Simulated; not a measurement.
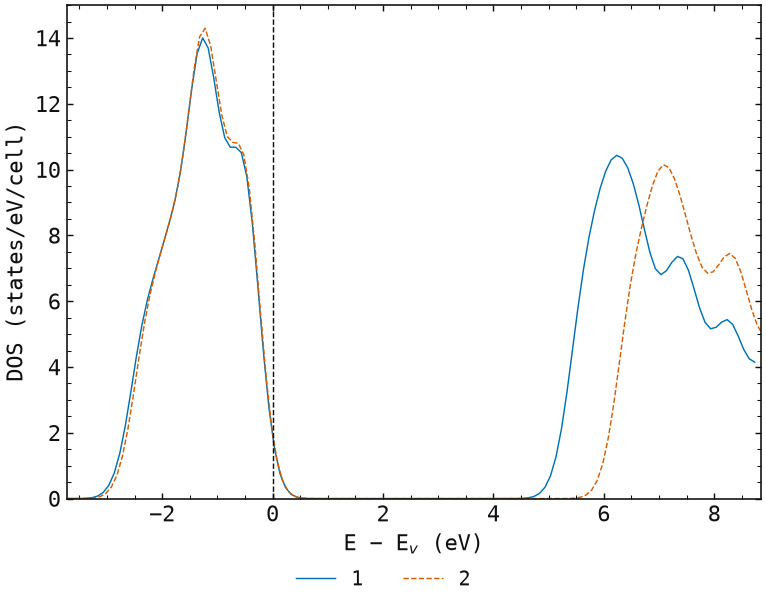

Total densities of states of rutile-type CaCl2, space group P4_2/mnm, 6 atoms in the cell (a = 6.405 Å, c = 4.184 Å (tetragonal axes)), by two methods on the same cell. The DOS curves are built from the levels of the k mesh with Gaussians 0.55 eV wide, which also blur the band edges; ripples of that width can come from the mesh. Each is counted from its own valence-band top.

> Which curve is which? The methods: LDA, r2SCAN.

1 is LDA; 2 is r2SCAN. LDA gives a gap of 5.05 eV and r2SCAN gives a gap of 5.92 eV.

Settings. LDA: built-in PAW, no spin polarisation, no spin-orbit coupling, 4×4×7 k mesh, 420 eV cutoff, Fermi-Dirac smearing of 0.05 eV. r2SCAN: built-in PAW, no spin polarisation, no spin-orbit coupling, 4×4×7 k mesh, 500 eV cutoff, Fermi-Dirac smearing of 0.05 eV.

Gaps are the smallest over all k points computed. The PAW data sets were made with another functional. LDA, GGA and most meta-GGA functionals understate gaps. The cell comes from a database of computed structures, and whether it is the stable form of this composition wasn't checked.

Wall times with 6 atoms in the input: LDA band structure, 56 s; r2SCAN band structure, 92 s. They ran on 2 threads of Intel Xeon at 2.5 GHz (Skylake/Cascade Lake). This isn't a like-for-like benchmark. The hosts were shared with other jobs. The program was a development build.
